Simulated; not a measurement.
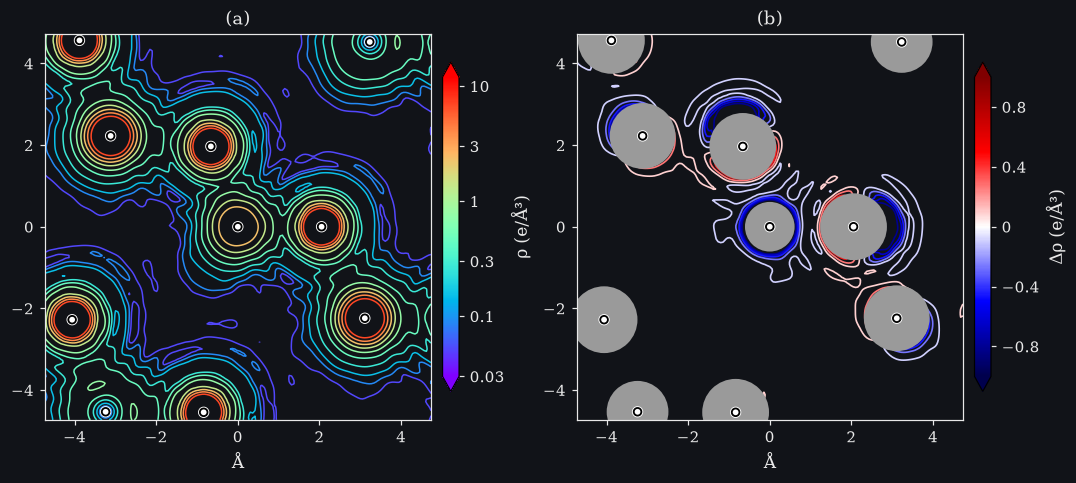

A point defect in Ga2AsP, in a 64-site supercell (relaxed): (a) valence pseudo-density and (b) its difference from the perfect crystal, on a plane through the defect site (centre) and two of its neighbours; periodic copies of the defect may show near the edges. Circles mark nuclei; grey discs cover the cores in (b).

Host space group R3m; k mesh 2×1×1, Gaussian smearing of 0.05 eV; spin-polarised. The host cell comes from a database of computed structures, not from a measurement. Periodic copies of the defect are only 7.9 Å apart, so its states may overlap. The defect started at one place with small seeded moments; other sites and spin states weren't tried.

Level of theory: DFT PBE, scalar-relativistic, plane waves, PAW.

Which defect is it: an arsenic vacancy, N on an arsenic site or interstitial Li?

N on an arsenic site: the site holds an atom whose density differs from that of its host twins. Counted by group, the number of valence electrons is unchanged (the map also holds any semicore shells that the PAW files keep).

Time and hardware: 3 timed runs behind this (inputs of 64 atoms) took 23 s to 3.8 min of wall time each, on 8 threads of Arm Neoverse V2. Launch command: `dft run input.yaml --threads 8 --pin off --max-ram 16384MiB --backend cpu --events-out ev --progress --plain --runs-dir out`. The machines were shared with other jobs. The program was a development build.
